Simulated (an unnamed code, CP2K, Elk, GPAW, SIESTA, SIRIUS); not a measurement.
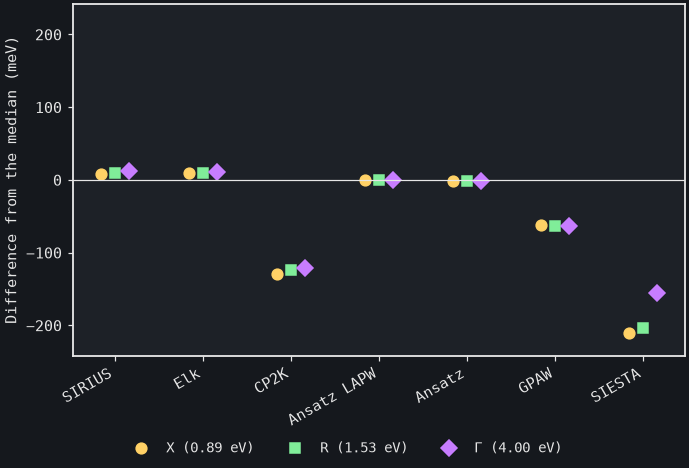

Lowest conduction level at each named k point, counted from the valence-band top at R, for CsCl-type CsAu, space group Pm-3m, 2 atoms in the cell; cubic a = 4.258 Å. Seven runs by six programs used PBEsol (no spin polarisation, no spin-orbit coupling) on the same cell and 6×6×6 k mesh. The plot shows each result less the median of the plane-wave and all-electron runs, which the legend gives.

Question: How well do the programs agree?

Answer: The plane-wave and all-electron programs (unnamed code, GPAW, Elk, unnamed-code LAPW and SIRIUS) agree within 75 meV at these points; their potentials differ as well, also in the shells treated as valence. SIESTA departs by up to −210 meV (at X) and CP2K departs by up to −130 meV (at X).

| program | kind | valence electrons | X (eV) | R (eV) | Γ (eV) |
| --- | --- | --- | --- | --- | --- |
| SIRIUS | plane waves | 28 | 0.899 | 1.538 | 4.016 |
| Elk | all-electron | – | 0.901 | 1.537 | 4.015 |
| CP2K | local basis | 20 | 0.761 | 1.404 | 3.883 |
| unnamed-code LAPW | all-electron | – | 0.891 | 1.528 | 4.004 |
| unnamed code | plane waves | 28 | 0.889 | 1.526 | 4.003 |
| GPAW | plane waves | 20 | 0.829 | 1.464 | 3.941 |
| SIESTA | local basis | 28 | 0.681 | 1.325 | 3.848 |

Settings. PseudoDojo 0.4.1 PBEsol standard (scalar relativistic), 1054 eV cutoff, Fermi-Dirac smearing of 0.05 eV (SIRIUS 7.10.0). all-electron APW+lo, Fermi-Dirac smearing of 0.05 eV (Elk). POTENTIAL_UZH Au GTH-PBE-q11, Cs GTH-PBE-q9; TZVP-MOLOPT-PBE-GTH basis, Fermi-Dirac smearing of 0.05 eV (CP2K). all-electron LAPW, Fermi-Dirac smearing of 0.05 eV (unnamed code). Unnamed-code PAW, 420 eV cutoff, Fermi-Dirac smearing of 0.05 eV (unnamed code). PAW data sets generated in the run's folder for this functional, 600 eV cutoff, Fermi-Dirac smearing of 0.05 eV (GPAW). PseudoDojo 0.4 standard (PBEsol files), Fermi-Dirac smearing of 0.05 eV (SIESTA).

Spin-orbit coupling is left out, which matters for Au and Cs. LDA, GGA and most meta-GGA functionals understate gaps. SIESTA and CP2K: the basis of atomic orbitals isn't converged, which shifts gaps and empty levels. The unnamed code: the PAW data sets were made with another functional. CP2K: the potentials were made for another functional.

Wall times with 2 atoms in the input: PBEsol single point in the unnamed code (2 runs), 1.1 to 3.9 s each on 1 to 2 threads. They ran on various Arm Neoverse and Intel Xeon processors. Each time covers all that its run computed. The hosts were shared with other jobs. The unnamed code was a development build.
